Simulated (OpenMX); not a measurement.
**Energy of AlN along an even scaling of the cell**

System: AlN (P6₃mc, 4 atoms in the cell).
Method: Kohn-Sham DFT of a periodic cell, LDA, OpenMX 2013 LDA set, no spin polarisation (OpenMX 3.8.5).

The 7 runs differ only in the geometry, by an even scaling of the cell at fixed fractional positions. The structure derives from an entry of the Crystallography Open Database.

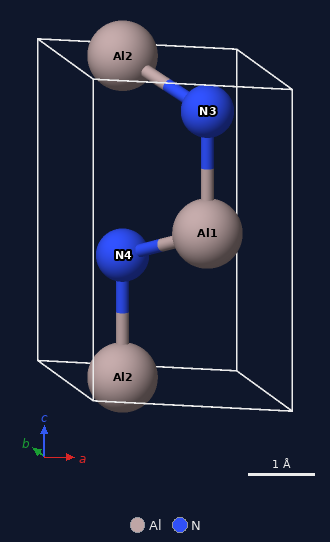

Figure 1. The structure of run 4 (ball-and-stick view of the cell of the calculation, seen slightly off an axis; atoms are numbered from 1 in the order of the input). An atom can appear more than once, as a periodic image.

**Input of run 4**
```
System.CurrrentDirectory             ./
System.Name                          AlN
DATA.PATH                            ./DFT_DATA13
level.of.stdout                      1
level.of.fileout                     1
Species.Number                       2
<Definition.of.Atomic.Species
  Al  Al7.0-s2p2d1           Al_CA13
  N   N6.0-s2p2d1            N_CA13
Definition.of.Atomic.Species>

Atoms.Number                         4
Atoms.SpeciesAndCoordinates.Unit     FRAC
<Atoms.SpeciesAndCoordinates
    1  Al    0.6666666667    0.3333333333    0.5000000000   1.500  1.500
    2  Al    0.3333333333    0.6666666667    0.0000000000   1.500  1.500
    3  N     0.6666666667    0.3333333333    0.8800000000   2.500  2.500
    4  N     0.3333333333    0.6666666667    0.3800000000   2.500  2.500
Atoms.SpeciesAndCoordinates>

Atoms.UnitVectors.Unit               Ang
<Atoms.UnitVectors
     3.1130000000    0.0000000000    0.0000000000
    -1.5565000000    2.6959370820    0.0000000000
     0.0000000000    0.0000000000    4.9810000000
Atoms.UnitVectors>

scf.XcType                           LDA
scf.SpinPolarization                 off
scf.ElectronicTemperature            580.226
scf.energycutoff                     400.0
scf.maxIter                          100
scf.EigenvalueSolver                 band
scf.Kgrid                            11 11 7
scf.Mixing.Type                      rmm-diisk
scf.Init.Mixing.Weight               0.05
scf.Min.Mixing.Weight                0.001
scf.Max.Mixing.Weight                0.3
scf.Mixing.History                   25
scf.Mixing.StartPulay                8
scf.criterion                        1.0e-8
scf.stress.tensor                    on
MD.Type                              nomd
Band.dispersion                      on
Band.Nkpath                          9
<Band.kpath
   17   0.000000  0.000000  0.000000    0.500000  0.000000  0.000000  G M
   10   0.500000  0.000000  0.000000    0.333333  0.333333  0.000000  M K
   20   0.333333  0.333333  0.000000    0.000000  0.000000  0.000000  K G
    9   0.000000  0.000000  0.000000    0.000000  0.000000  0.500000  G A
   17   0.000000  0.000000  0.500000    0.500000  0.000000  0.500000  A L
   10   0.500000  0.000000  0.500000    0.333333  0.333333  0.500000  L H
   20   0.333333  0.333333  0.500000    0.000000  0.000000  0.500000  H A
    9   0.500000  0.000000  0.500000    0.500000  0.000000  0.000000  L M
    9   0.333333  0.333333  0.000000    0.333333  0.333333  0.500000  K H
Band.kpath>
```

Command:
```bash
openmx AlN.dat -nt 1 > AlN.std
```

Run 5 has the same physical settings and fractional positions; its lattice vectors (Å) are:
```
   3.133616    0.000000    0.000000
  -1.566808    2.713791    0.000000
   0.000000    0.000000    5.013988
```

**Results, with one run withheld**

```tsv
run	volume per atom (Å³)	free energy per atom, from the lowest run given (meV)	gap on the mesh (eV)
1	9.824	9.29	5.04
2	10.033	1.54	5.04
3	10.242	0.00	5.02
4	10.451	4.03	4.93
5	10.660	?	?
6	10.869	26.75	4.54
7	11.078	44.47	4.35
```

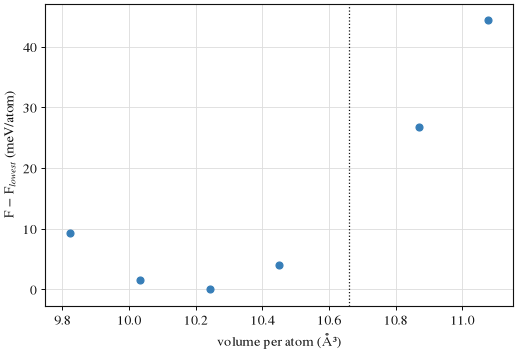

Figure 2. Free energy per atom of the runs given; the dotted line marks run 5.

Fit the runs given and predict run 5.

A cubic polynomial in V^(−2/3) (the Birch–Murnaghan form), fitted to the 6 runs given, misses them by at most 0.01 meV per atom. With x = V^(−2/3) − 0.20987 Å⁻², it reads F = 2.5911 − 1931.2 x + 3.3797e+05 x² + 53800 x³ (meV per atom). At run 5 it gives 13.12 meV per atom, and the run itself gives 13.12. The fit has its minimum at 10.192 Å³ per atom, where V d²F/dV² gives 214 GPa. Cell shape and fractional positions are held, so this is the stiffness under even scaling; the relaxed bulk modulus wasn't computed. The gap on the mesh goes, without turning, from 5.04 eV in run 1 to 4.35 eV in run 7; run 5 has 4.73 eV. These are gaps of this functional on this mesh, which can miss the band edges; they aren't the measured gap.

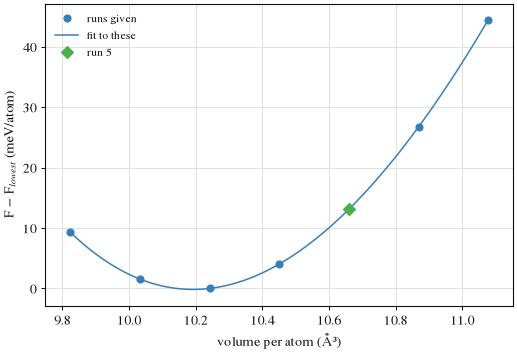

Figure 3. The fit and the withheld run.

**Some lines of the output (run 5)**
```
[...]
  Cell_Volume =    287.741228770891 (Bohr^3)
        Total energy (Hartree) at MD = 1
   kloop=0
   kloop=1
   kloop=423
```

Notes: With a small basis of atomic orbitals these values can differ much from converged plane-wave results.

Wall-clock times with 4 atoms in the input: LDA single point (6 runs), 2.3 to 2.6 min each; LDA band structure, 2.8 min. They ran on one thread of Arm Neoverse V1. This isn't a like-for-like benchmark. The hosts were shared, so the times are rough.
